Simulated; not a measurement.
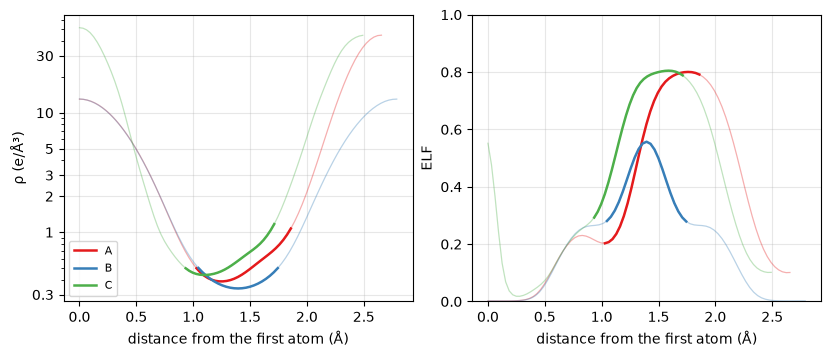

*In23GaSe24 (cell with a defect). Valence pseudo-density and ELF along straight lines between neighbouring atoms. Thin, pale parts lie inside the atomic spheres.*

All numbers below come from an electronic-structure code, DFT PBE+D3(BJ), scalar-relativistic, plane waves, PAW.

In a PAW calculation such maps are meaningful between the atoms, not at the nuclei.

```
Ga In Se
1.0
    -6.05459   -5.82603    8.30333
    -6.05459    5.82603   -8.30333
     6.05459   -8.15645   -8.30333
Ga In Se
1 23 24
Direct
  0.91628 0.16734 0.75028
  0.58466 0.83319 0.75062
  0.83238 0.33072 0.49979
  0.74903 0.49941 0.25120
  0.66733 0.66698 0.00098
  0.25076 0.49929 0.75062
  0.50240 0.00074 0.49979
  0.16642 0.66691 0.49999
  0.41589 0.16624 0.24879
  0.08512 0.83550 0.25120
  0.33199 0.33333 0.99776
  0.99777 0.99911 0.99776
  0.94318 0.00785 0.61770
  0.61148 0.66415 0.61005
  0.86121 0.16439 0.35890
  0.77763 0.33180 0.11052
  0.69480 0.49867 0.86014
  0.27923 0.33191 0.61005
  0.52784 0.83103 0.35890
  0.19465 0.49860 0.35992
  0.44430 0.99775 0.10872
  0.11205 0.66621 0.11052
  0.36167 0.16532 0.85944
  0.02745 0.83111 0.85944
  0.06143 0.23827 0.96637
  0.73664 0.91091 0.98174
  0.98367 0.39551 0.73092
  0.90382 0.57604 0.48286
  0.82159 0.74408 0.23234
  0.40416 0.57843 0.98174
  0.66874 0.08059 0.73092
  0.32045 0.74401 0.73113
  0.56973 0.24378 0.48018
  0.24016 0.91237 0.48286
  0.48423 0.40986 0.22943
  0.15290 0.07854 0.22943
  0.12064 0.92437 0.71168
  0.79109 0.58673 0.71218
  0.03932 0.08818 0.46659
  0.95787 0.25472 0.21166
  0.87461 0.42221 0.96349
  0.45877 0.25442 0.71218
  0.71174 0.76060 0.46659
  0.37403 0.42090 0.46160
  0.62391 0.92054 0.21112
  0.29027 0.58712 0.21166
  0.54104 0.08796 0.96138
  0.20675 0.75368 0.96138
```

Which curve belongs to which contact (Ga–Se, In–In and In–Se)? The first atom named is at distance zero.

Curve A: In–Se (2.66 Å): the density is about 0.4 e/Å³ at the midpoint; the ELF is about 0.50 at the midpoint. Curve B: In–In (2.79 Å): ρ at the midpoint is about 0.34 e/Å³; the ELF reaches about 0.55 near the midpoint. Curve C: Ga–Se (2.49 Å): ρ at the midpoint is about 0.47 e/Å³; the ELF is about 0.70 at the midpoint.

Time and hardware: the PBE+D3(BJ) relaxation behind this (48 atoms in its input) took 5.1 min of wall time on 4 threads of Intel Xeon 6975P-C (Granite Rapids), with a peak memory of 5.9 GiB. The command was `dft run input.yaml --threads 4 --pin off --max-ram 10240MiB --backend cpu --events-out ev --progress --plain --runs-dir out`. The host was shared, so the time is rough. The program was a development build.
